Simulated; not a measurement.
**LiVS₂: a changed input and its effect**

System: LiVS₂ (P-3m1, 4 atoms in the cell).
Method of the first run: DFT PBE, scalar-relativistic, plane waves, PAW, spin-polarised.

The structure derives from an entry of the Crystallography Open Database. Text and figures count atoms from 1; the logs count them from 0 in places.

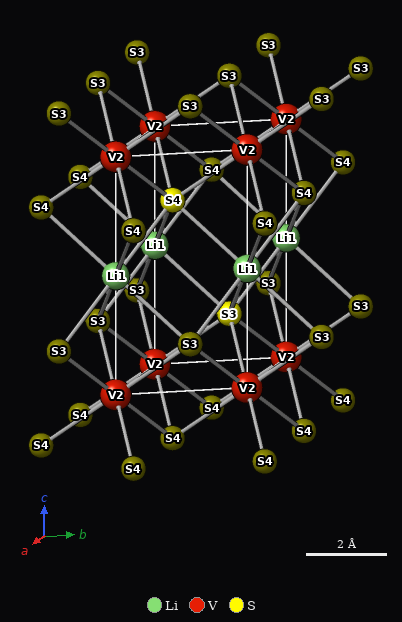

Figure 1. The input geometry (ball-and-stick view of the cell of the calculation, seen slightly off an axis; neighbours outside the cell are drawn fainter; atoms are numbered from 1 in the order of the input). Near neighbours in the crystal (not all of them lie inside the picture): Li has 6 S at 2.54 Å; V has 6 S at 2.43 Å; S has 3 Li at 2.54 Å and 3 V at 2.43 Å.

Input file, the first run:
```yaml
crystal:
  lattice:
    - [3.3803018739, 0.0, 0.0]
    - [-1.690150937, 2.9274272953, 0.0]
    - [0.0, 0.0, 6.1381]
  atoms:
    - { symbol: Li, position: [0.0, 0.0, 0.5] }
    - { symbol: V, position: [0.0, 0.0, 0.0], spin: 1.84 }
    - { symbol: S, position: [0.3333333333, 0.6666666667, 0.235] }
    - { symbol: S, position: [0.6666666667, 0.3333333333, 0.765] }
basis:
  ecutwfc: 420
kpoints:
  mp_grid: { grid: [15, 15, 8] }
hamiltonian:
  xc: pbe
scf:
  occupations: { method: gaussian, width: 0.1 }
output:
  forces: true
  stress: true
  eigenvalues: true
  populations: true
magnetization:
  spin_polarized: true
```

Command:
```bash
dft run input.yaml --threads 1 --pin off --max-ram 2560MiB --backend cpu --events-out ev --progress --plain --runs-dir out
```

Hardware: 1 thread of Arm Neoverse V2, 24 GiB of memory available, shared host.

Output, shortened to warnings, some set-up lines, iterations and results (the first run):
```
Basis set: ecut = 420 eV, 1185 PW (Γ), exchange–correlation on 48×48×90 points (8 copies of the dense FFT grid, shifted against one another)
Symmetry: 12 space group operations
k-points: 192 of 1800
Initial density: superposition of atomic densities (chi_scale 0.1, normalization cell, long waves kept (reshape's long-wave potential 0.01 eV rms))
[...]
SCF iter   1: F=—  HF=-4925.380903 eV  |F-HF|=—  |Δ(HF+E_count)|=         —  Δρ=2.54e-2 (↑1.93e-2 ↓2.54e-2)  dr2=4.45e-1  dr2_m=1.46e-1  M=1.355 μB ∫|m|=1.435 μB  β_m=0.30  …
SCF iter   2: F=—  HF=-4925.439252 eV  |F-HF|=—  |Δ(HF+E_count)|=   5.83e-2  Δρ=1.69e-2 (↑1.36e-2 ↓1.69e-2)  dr2=3.27e-1  dr2_m=4.81e-2  M=1.457 μB ∫|m|=1.535 μB  β_m=0.63  …
SCF iter   3: F=—  HF=-4925.593148 eV  |F-HF|=—  |Δ(HF+E_count)|=   1.54e-1  Δρ=5.50e-3 (↑5.50e-3 ↓4.17e-3)  dr2=6.78e-2  dr2_m=5.98e-3  M=1.683 μB ∫|m|=1.763 μB  β_m=0.82  …
SCF iter   4: F=—  HF=-4925.588633 eV  |F-HF|=—  |Δ(HF+E_count)|=   4.52e-3  Δρ=4.02e-3 (↑4.02e-3 ↓2.46e-3)  dr2=9.40e-3  dr2_m=5.15e-3  M=1.789 μB ∫|m|=1.879 μB  β_m=0.82  …
SCF iter   5: F=—  HF=-4925.587987 eV  |F-HF|=—  |Δ(HF+E_count)|=   6.46e-4  Δρ=8.95e-4 (↑8.95e-4 ↓8.75e-4)  dr2=2.52e-3  dr2_m=6.23e-6  M=1.794 μB ∫|m|=1.886 μB  β_m=0.91  …
SCF iter   6: F=—  HF=-4925.588289 eV  |F-HF|=—  |Δ(HF+E_count)|=   3.02e-4  Δρ=1.18e-3 (↑1.18e-3 ↓2.38e-4)  dr2=1.11e-3  dr2_m=1.86e-4  M=1.808 μB ∫|m|=1.904 μB  β_m=0.92  …
SCF iter   7: F=—  HF=-4925.588452 eV  |F-HF|=—  |Δ(HF+E_count)|=   1.63e-4  Δρ=7.34e-4 (↑7.34e-4 ↓1.30e-4)  dr2=4.95e-4  dr2_m=7.20e-5  M=1.808 μB ∫|m|=1.904 μB  β_m=0.96  …
SCF iter   8: F=—  HF=-4925.588437 eV  |F-HF|=—  |Δ(HF+E_count)|=   1.42e-5  Δρ=1.12e-4 (↑1.12e-4 ↓4.23e-5)  dr2=2.16e-5  dr2_m=8.84e-7  M=1.806 μB ∫|m|=1.902 μB  β_m=0.98  …
SCF iter   9: F=—  HF=-4925.588439 eV  |F-HF|=—  |Δ(HF+E_count)|=   1.16e-6  Δρ=1.74e-5 (↑1.74e-5 ↓8.93e-6)  dr2=7.72e-7  dr2_m=2.11e-8  M=1.806 μB ∫|m|=1.902 μB  β_m=0.93  …
SCF iter  10: F=—  HF=-4925.588439 eV  |F-HF|=—  |Δ(HF+E_count)|=   2.38e-8  Δρ=3.88e-6 (↑3.88e-6 ↓2.55e-6)  dr2=2.63e-8  dr2_m=3.20e-9  M=1.806 μB ∫|m|=1.901 μB  β_m=0.96  …
SCF iter  11: F=-4925.588439 eV  HF=-4925.588439 eV  |F-HF|=1.09e-9  |Δ(HF+E_count)|=  7.52e-10  Δρ=2.25e-6 (↑2.25e-6 ↓5.85e-7)  dr2=2.61e-9  dr2_m=6.59e-10  M=1.806 μB …
SCF 1 converged in 11 iterations: F = -4925.588439 eV  dr2 = 2.61e-9
SCF converged after 11 iterations
Magnetization: 1.8056 μB (14.9028 up, 13.0972 down)
Absolute magnetization: 1.9015 μB (∫|ρ↑−ρ↓|, with the PAW one-centre terms)
Spin contamination: 0.0249 ħ² per cell (⟨S²⟩ above its minimum at these occupations)
Per-site moments (μB) at R_I (Å): [(0.006534738621620491, 1.0479959900289186), (1.4783828438472477, 1.0010658313765421), (-0.0023315348066103732, 1.0010658313765421), (-0.002331534806610462, 1.0010658313765424)]
Free energy (F): -4925.588439 eV
Harris-Foulkes:  -4925.588439 eV  (|F-HF|=1.09e-9)
Internal energy: -4925.567229 eV  (E = F + TS)
E sigma→0 (E₀):  -4925.577834 eV
Entropy (-TS):   -0.021210 eV (-5.303 meV/atom)
Fermi energy:    9.090360 eV
--- Per-component energies (eV) ---
  E_band       = -297.709231
  E_kinetic    = 573.945744
  E_local      = -1963.000868  (includes V_loc(G=0)·N_el)
  E_nonlocal   = -20.943842
  E_hartree    = 844.747998
  E_xc         = -336.888101
  E_vxc        = -356.067869  (∫ρ·V_xc dr)
  E_paw        = -2335.150820  (= ΣΔE_a)
  E_vpaw       = -221.137946  (= ΣTr[D̂ρ^β])
  E_aug_tail   = 0.000287  (compensation charges beyond the density's cutoff)
  E_ewald      = -1688.277627
  E_smearing   = -0.021210  (= −TS)
  E_closure    = 0.000000  (closes the sum)
  Σ components = -4925.588439   (vs F -4925.588439, Δ=0.00e0)
--- Forces (eV/Å), atoms counted from 1 ---
  atom   1  Li     0.00000000     0.00000000     0.00000000
  atom   2  V      0.00000000     0.00000000     0.00000000
  atom   3  S      0.00000000    -0.00000000    -0.21474765
  atom   4  S     -0.00000000    -0.00000000     0.21474765
  max |Σ_I F_I| component: 9.25e-18 eV/Å
--- Stress (GPa, compression-positive) ---
        2.945734       0.000000       0.000000
        0.000000       2.945734      -0.000000
        0.000000      -0.000000      -0.836662
  P = ⅓ Tr σ = 1.6849 GPa (16.849 kbar)
--- Löwdin populations: 4 sites ---
  site symbol       q [e]    m [muB]
     0     Li      2.3604     0.0070
     1      V     12.2501     1.8074
     2      S      6.5849    -0.0217
     3      S      6.5849    -0.0217
  spilling = 0.007847 (of n_electrons = 28.000000)
```

The input of the second run differs as follows (lines with − go, lines with + come):
```diff
-    - [3.3803018739, 0.0, 0.0]
-    - [-1.690150937, 2.9274272953, 0.0]
-    - [0.0, 0.0, 6.1381]
+    - [3.2650766844, 0.0, 0.0]
+    - [-1.6325383422, 2.827639354, 0.0]
+    - [0.0, 0.0, 6.0413559103]
-    - { symbol: S, position: [0.3333333333, 0.6666666667, 0.235] }
-    - { symbol: S, position: [0.6666666667, 0.3333333333, 0.765] }
+    - { symbol: S, position: [0.3333333333, 0.6666666667, 0.2373670532] }
+    - { symbol: S, position: [0.6666666667, 0.3333333333, 0.7626329468] }
-  ecutwfc: 420
+  ecutwfc: "25.7 Ry"
-  populations: true
```

Predict how the results change.

With the same functional and potentials, the second run lies 17.6 meV per atom higher (other lines of the input change too). The net moment of the cell goes from 1.81 to 0.00 μB. The pressure goes from 1.68 to 5.13 GPa. The largest force goes from 0.215 to 0.005 eV/Å. The volume per atom goes from 15.19 to 13.94 Å³. The SCF takes 12 iterations against 11. The plane waves at Γ go from 1185 to 823.

Output, shortened to warnings, some set-up lines, iterations and results (the second run):
```
Warning: basis.ecutwfc = 349.6663132609458 eV is below the records' recommended 420 eV, and the density's cutoff is lower with it unless basis.ecutrho_ratio is high enough to keep the records' density cutoff: compare with a run at a higher cutoff
WARN: the starting moments were not kept: the SCF closed with an absolute magnetisation of 1.1e-5 μB, where they sum to 1.84 μB in size (1 site). That is at most 0.1 of that sum. Measured as dr2_m measures the in/out step, that magnetisation stands 7.1e-11 eV from none, at or under the dr2_threshold of 1.0e-7 eV: it is no larger than a step whose dr2_m would equal this threshold. The system may …
Basis set: ecut = 349.6663132609458 eV, 823 PW (Γ), exchange–correlation on 40×40×80 points (8 copies of the dense FFT grid, shifted against one another)
Symmetry: 12 space group operations
k-points: 192 of 1800
Initial density: superposition of atomic densities (chi_scale 0.1, normalization cell, long waves kept (reshape's long-wave potential 0.02 eV rms))
[...]
SCF iter   1: F=—  HF=-4925.493945 eV  |F-HF|=—  |Δ(HF+E_count)|=         —  Δρ=5.41e-2 (↑4.81e-2 ↓5.41e-2)  dr2=3.90e-1  dr2_m=1.21e0  M=0.413 μB ∫|m|=0.527 μB  β_m=0.30  …
SCF iter   2: F=—  HF=-4925.411248 eV  |F-HF|=—  |Δ(HF+E_count)|=   8.27e-2  Δρ=4.37e-2 (↑3.47e-2 ↓4.37e-2)  dr2=3.18e-1  dr2_m=7.15e-1  M=0.333 μB ∫|m|=0.437 μB  β_m=0.65  …
SCF iter   3: F=—  HF=-4925.521088 eV  |F-HF|=—  |Δ(HF+E_count)|=   1.10e-1  Δρ=7.71e-3 (↑7.71e-3 ↓4.50e-3)  dr2=6.46e-2  dr2_m=8.33e-3  M=0.069 μB ∫|m|=0.101 μB  β_m=0.66  …
SCF iter   4: F=—  HF=-4925.509645 eV  |F-HF|=—  |Δ(HF+E_count)|=   1.14e-2  Δρ=2.36e-3 (↑2.36e-3 ↓1.89e-3)  dr2=1.75e-2  dr2_m=7.04e-4  M=0.032 μB ∫|m|=0.046 μB  β_m=0.80  …
SCF iter   5: F=—  HF=-4925.516434 eV  |F-HF|=—  |Δ(HF+E_count)|=   6.79e-3  Δρ=1.72e-3 (↑1.72e-3 ↓1.31e-3)  dr2=6.18e-3  dr2_m=4.54e-5  M=0.009 μB ∫|m|=0.012 μB  β_m=0.90  …
SCF iter   6: F=—  HF=-4925.517925 eV  |F-HF|=—  |Δ(HF+E_count)|=   1.49e-3  Δρ=4.84e-4 (↑2.08e-4 ↓4.84e-4)  dr2=3.34e-4  dr2_m=2.34e-5  M=0.004 μB ∫|m|=0.006 μB  β_m=0.95  …
SCF iter   7: F=—  HF=-4925.518019 eV  |F-HF|=—  |Δ(HF+E_count)|=   9.42e-5  Δρ=2.57e-4 (↑1.96e-4 ↓2.57e-4)  dr2=1.86e-4  dr2_m=1.09e-6  M=0.001 μB ∫|m|=0.002 μB  β_m=0.98  …
SCF iter   8: F=—  HF=-4925.518018 eV  |F-HF|=—  |Δ(HF+E_count)|=   6.56e-7  Δρ=3.52e-5 (↑3.52e-5 ↓2.02e-5)  dr2=2.19e-6  dr2_m=2.23e-7  M=-0.000 μB ∫|m|=0.001 μB  β_m=0.99  …
SCF iter   9: F=—  HF=-4925.518035 eV  |F-HF|=—  |Δ(HF+E_count)|=   1.65e-5  Δρ=1.12e-5 (↑1.05e-5 ↓1.12e-5)  dr2=4.80e-7  dr2_m=6.70e-9  M=0.000 μB ∫|m|=0.000 μB  β_m=0.99  …
SCF iter  10: F=—  HF=-4925.518035 eV  |F-HF|=—  |Δ(HF+E_count)|=   2.89e-8  Δρ=3.29e-6 (↑2.30e-6 ↓3.29e-6)  dr2=1.99e-8  dr2_m=7.71e-10  M=0.000 μB ∫|m|=0.000 μB  β_m=1.00  …
SCF iter  11: F=—  HF=-4925.518035 eV  |F-HF|=—  |Δ(HF+E_count)|=   3.55e-9  Δρ=1.51e-6 (↑1.51e-6 ↓1.20e-6)  dr2=5.77e-9  dr2_m=6.39e-11  M=0.000 μB ∫|m|=0.000 μB  β_m=1.00  …
SCF iter  12: F=-4925.518035 eV  HF=-4925.518035 eV  |F-HF|=1.26e-9  |Δ(HF+E_count)|=  3.08e-10  Δρ=7.11e-7 (↑7.11e-7 ↓5.49e-7)  dr2=1.42e-9  dr2_m=1.06e-11  M=0.000 μB …
SCF 1 converged in 12 iterations: F = -4925.518035 eV  dr2 = 1.42e-9
the search or the solves at the SCF's close seem to have found levels that the self-consistency loop had missed (the run counts 2). By its estimate they hold under 1e-12 electrons; where the run keeps them, the occupations were computed again with them
WARN: the starting moments were not kept: the SCF closed with an absolute magnetisation of 1.1e-5 μB, where they sum to 1.84 μB in size (1 site). That is at most 0.1 of that sum. Measured as dr2_m measures the in/out step, that magnetisation stands 7.1e-11 eV from none, at or under the …
SCF converged after 12 iterations
Magnetization: 0.0000 μB (14.0000 up, 14.0000 down)
Absolute magnetization: 0.0000 μB (∫|ρ↑−ρ↓|, with the PAW one-centre terms)
Spin contamination: 0.0000 ħ² per cell (⟨S²⟩ above its minimum at these occupations)
Per-site moments (μB) at R_I (Å): [(1.1972134697587942e-7, 1.0163804435947996), (5.8968500815120694e-6, 0.9770230618772016), (-1.2082415727912045e-7, 0.9770230618772016), (-1.2082415727170004e-7, 0.9770230618772016)]
Free energy (F): -4925.518035 eV
Harris-Foulkes:  -4925.518035 eV  (|F-HF|=1.26e-9)
Internal energy: -4925.509812 eV  (E = F + TS)
E sigma→0 (E₀):  -4925.513923 eV
Entropy (-TS):   -0.008222 eV (-2.056 meV/atom)
Fermi energy:    10.402189 eV
[...]
```

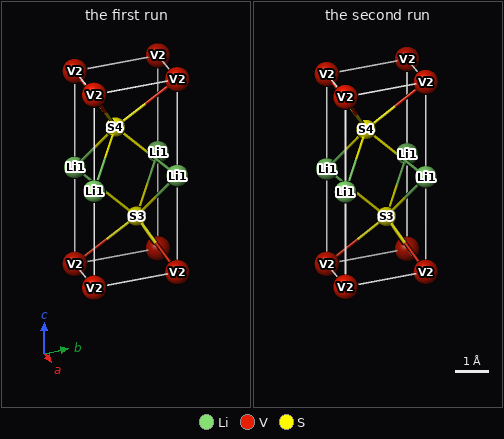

Figure 2. The two input geometries at one scale (ball-and-stick view of the cell of the calculation, seen slightly off an axis). The largest moves relative to the cell, 0.014 Å, are those of S3 and S4. Li and V stay in place. The drawn cell changes as follows: a = b 3.380 → 3.265 Å (−3.4 %), c 6.138 → 6.041 Å (−1.6 %); the volume changes by −8.2 %. Among the contacts that change: Li1–S3 2.541 → 2.464 Å, V2–S3 2.427 → 2.369 Å.

The two runs side by side:

| quantity | the first run | the second run |
| --- | --- | --- |
| outcome | converged | converged |
| free energy per atom (eV) | −1231.3971 | −1231.3795 |
| energy per atom, smearing taken to zero (eV) | −1231.3945 | −1231.3785 |
| gap on the mesh (eV) | 0.00 | 0.00 |
| net moment of the cell (μB) | 1.81 | 0.00 |
| absolute moment of the cell (μB) | 1.90 | 0.00 |
| pressure (GPa) | 1.68 | 5.13 |
| volume per atom (Å³) | 15.19 | 13.94 |
| largest force (eV/Å) | 0.215 | 0.005 |
| SCF iterations | 11 | 12 |
| irreducible k-points | 192 | 192 |
| plane waves at Γ | 1185 | 823 |
| wall time (shared host) | 33 s | 26 s |

For the second run: These settings are looser than, or depart from, a standard set-up, so the numbers are not reference values for this system. Warnings: the cutoff is below the recommended one; starting moments were lost or changed.
